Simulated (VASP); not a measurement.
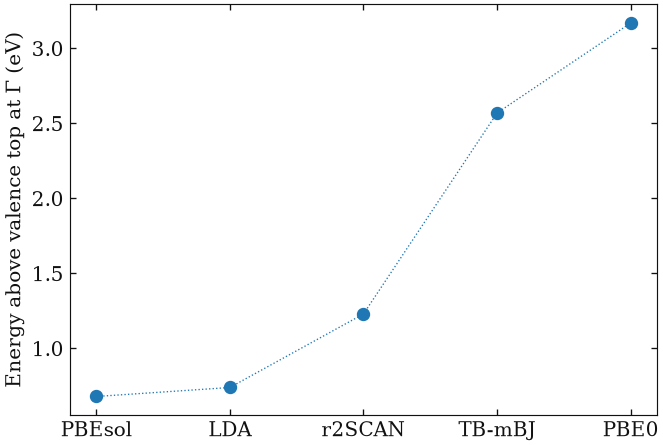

Lowest conduction level at Γ, counted from the valence-band top at Γ, by several methods on one cell of wurtzite ZnO, space group P6_3mc, 4 atoms in the cell; a = 3.237 Å, c = 5.224 Å (hexagonal axes). All runs are without spin-orbit coupling and carry no moments.

**How do the methods rank at Γ?**

From low to high: PBEsol 0.68, LDA 0.74, r2SCAN 1.23, TB-mBJ 2.57, PBE0 3.17 eV. Too close to rank are PBEsol against LDA (different potentials and cutoffs).

| method | program | Γ (eV) |
| --- | --- | --- |
| PBEsol | VASP | 0.68 |
| LDA | VASP | 0.74 |
| r2SCAN | VASP | 1.23 |
| TB-mBJ | VASP | 2.57 |
| PBE0 | VASP | 3.17 |

Settings. PBEsol: VASP PAW PBE potentials, release 64 (Zn, O), 9×9×5 k mesh, 600 eV cutoff, Gaussian smearing of 0.03 eV (VASP). LDA: VASP PAW LDA potentials, release 64 (Zn, O), 9×9×5 k mesh, 520 eV cutoff, Gaussian smearing of 0.03 eV (VASP 6.6.1). r2SCAN: VASP PAW PBE potentials, release 64 (Zn, O), 9×9×5 k mesh, 520 eV cutoff, Gaussian smearing of 0.03 eV (VASP). TB-mBJ: VASP PAW PBE potentials, release 64 (Zn, O), 9×9×5 k mesh, 520 eV cutoff, Gaussian smearing of 0.03 eV (VASP). PBE0: VASP PAW PBE potentials, release 64 (Zn, O), 6×6×3 k mesh, 520 eV cutoff, Gaussian smearing of 0.03 eV (VASP).

These are five of the 6 methods that were run on this cell. The cell was relaxed beforehand with PBEsol. PBEsol, r2SCAN, TB-mBJ and PBE0: the PAW data sets were made with another functional. LDA, GGA and most meta-GGA functionals understate gaps. TB-mBJ: this is a model potential built to give gaps, with no total energy. PBE0: the k mesh is thin for exact exchange.

Wall times with 4 atoms in the input: PBEsol cell relaxation, 31 s on 4 MPI ranks; LDA band structure, 43 s on one MPI rank; TB-mBJ band structure, 1.8 min on one MPI rank; r2SCAN band structure, 2.7 min on one MPI rank; PBE0 band structure, 10 min on 4 MPI ranks. They ran on Intel Xeon 6975P-C (Granite Rapids) or Intel Xeon Platinum 8488C (Sapphire Rapids). Launch command of the longest: `mpirun -np 4 vasp_std > vasp.out`. The times give a sense of scale, and aren't a controlled comparison. The hosts were shared, so the times are rough.
